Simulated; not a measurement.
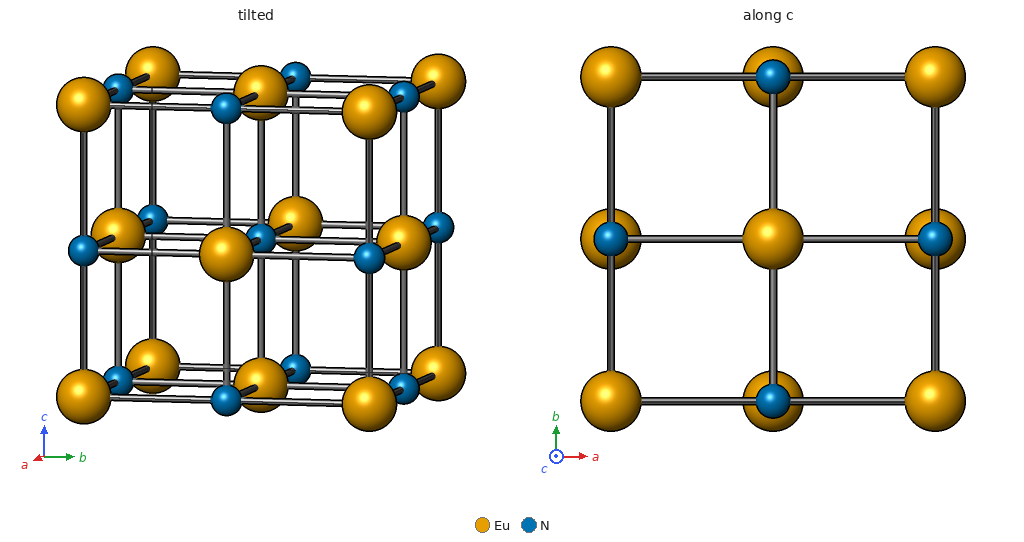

Ball-and-stick model, viewed slightly off an axis and along the c axis. Thin lines show the conventional unit cell, with boundary atoms drawn in all their periodic places.

Which compound is drawn?

Answer. EuN. The cell holds 4 Eu, 4 N, counting shared atoms by their share.

Give the crystal system and centring.

Answer. Face-centred cubic.

What is the Hermann-Mauguin symbol of the space group?

Answer. Fm-3m (No. 225), with Eu on 4a and N on 4b.

What is the name of this structure type?

Answer. Rock salt (NaCl type).

What is the coordination of N?

Answer. Six Eu in an octahedral arrangement.

The cell started as a structure as deposited in the Crystallography Open Database. Earlier steps of the study, as a rule a relaxation of our own, may have changed the cell and positions, so they can lie some per cent off the listed ones. It was set up as input for a calculation with the program.

The run behind this (2 atoms in its input) lasted 17 s of wall time on 2 threads of Arm Neoverse V1, with a peak memory of 0.28 GiB. The host was shared, and the program was a development build.
